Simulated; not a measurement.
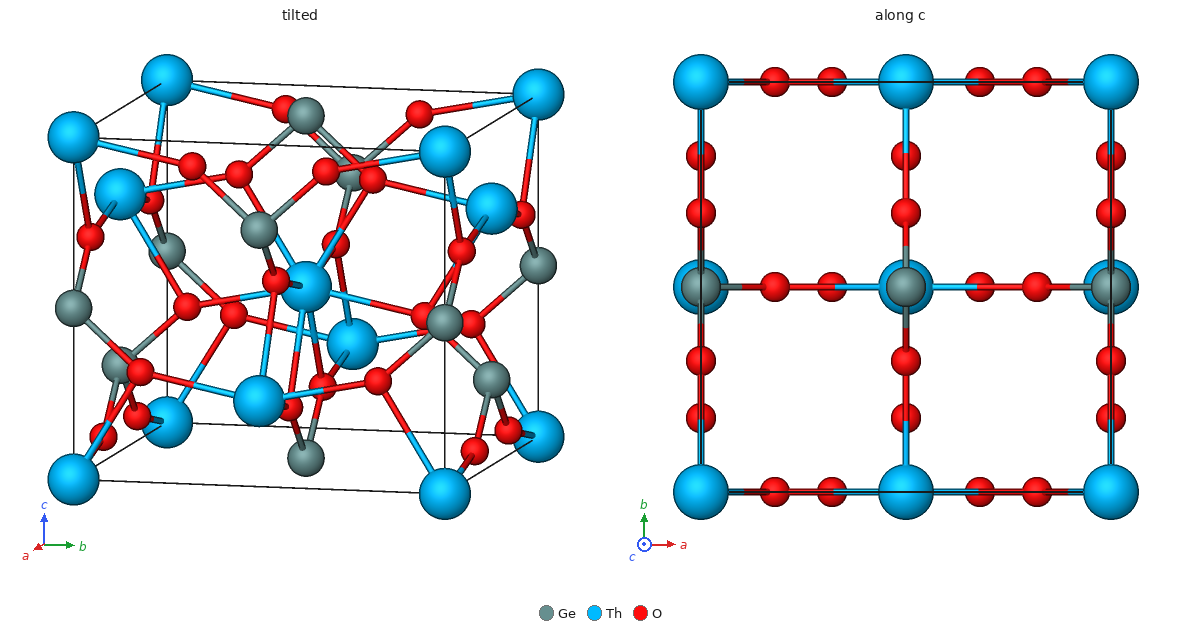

A ball-and-stick rendering, viewed slightly off an axis and along the c axis. The wireframe shows the conventional unit cell. Cell: a = 7.17 Å, b = 7.17 Å, c = 6.49 Å, α = 90.00°, β = 90.00°, γ = 90.00°.

Where the cell comes from: a structure as deposited in the Crystallography Open Database, scaled to 97.7 % of the listed volume. No relaxation was applied. The program was used for an electronic-structure calculation on it.

Question: What is this?

Answer: The formula is ThGeO₄. It is body-centred tetragonal, space group I4_1/amd (No. 141). In the cell are 4 Th, 4 Ge, 16 O, which makes 4 formula units. Each Ge has four O in a distorted tetrahedral arrangement at about 1.7 Å. Each Th atom is coordinated by eight O at about 2.3 to 2.5 Å. Each O atom is coordinated by two Th and one Ge (about 2.3 to 2.5 Å to Th, 1.7 Å to Ge). The bonds build a three-dimensional framework.

Electronic-structure method: DFT, PAW plane waves, LDA. Parameters: E_cut = 420 eV, k-points about 0.26 Å⁻¹ apart, Fermi-Dirac smearing of 0.1 eV, no spin polarisation.

Question: Metal, semiconductor or insulator?

Answer: An insulator at this level, with a gap of 4.04 eV on the k-mesh.

Question: List the Bader charges.

Answer: Th +2.77 e; Ge +2.33 e; O -1.28 e.

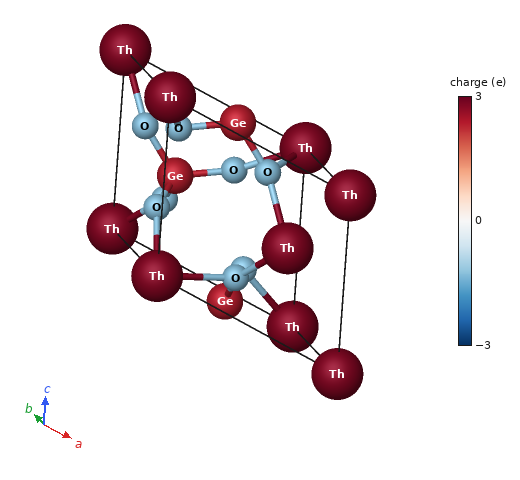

The atoms coloured by those charges. The run's cell of 12 atoms is drawn, so axes and origin can differ from the first picture.

Question: Is the structure in equilibrium?

Answer: No. The largest force is 0.56 eV/Å, on O. The pressure is 1.3 GPa, so the cell would expand.

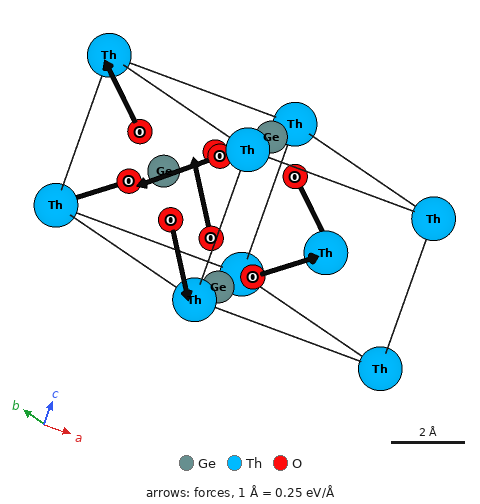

The forces as arrows. The run's cell of 12 atoms is drawn, so axes and origin can differ from the first picture.

The run behind this (12 atoms in its input) took 2.4 min (wall time) on one thread (processor not recorded). The program was a development build.
